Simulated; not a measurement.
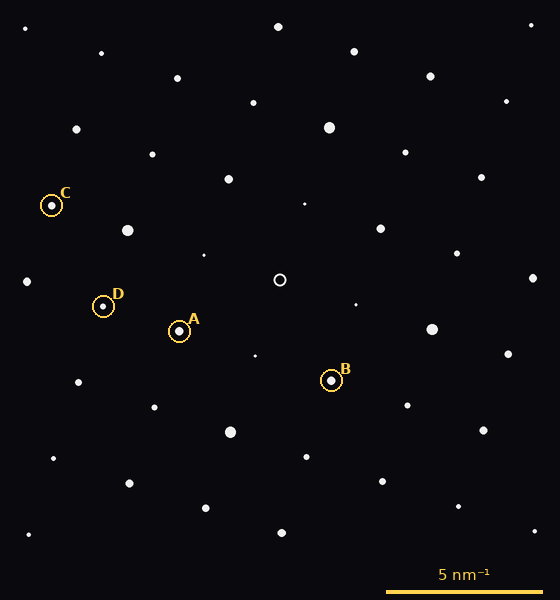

Simulated selected-area electron diffraction pattern (120 kV, kinematic approximation, thin crystal, B = 0.8 Å² for all atoms). The zone axis points towards the electron source and the pattern is seen from the source side.

CaCuF₄, space group I4/mcm (No. 140), a = 5.509 Å, c = 10.371 Å. Structure: coordinates from a relaxation with the program, DFT, PAW plane waves, pbe.

Spot A is indexed -2 0 0 and spot B 0 -2 0.

Q: Give hkl for C, D.

A: C = (3/2)A − (3/2)B = -3 3 0 (d = 1.299 Å). D = (3/2)A − (1/2)B = -3 1 0 (d = 1.742 Å).

Q: Which zone axis is this?

A: The cross product of A and B is parallel to [001]; every spot obeys hu + kv + lw = 0.

Q: What are the spacings of A and B and the angle between them?

A: d(A) = 2.755 Å, d(B) = 2.755 Å, and the angle is 90.0°.

The run behind this (12 atoms in its input) needed 58 s of wall time on 2 threads of AMD EPYC 9R14 (Zen 4). The host was shared, and the program was a development build.
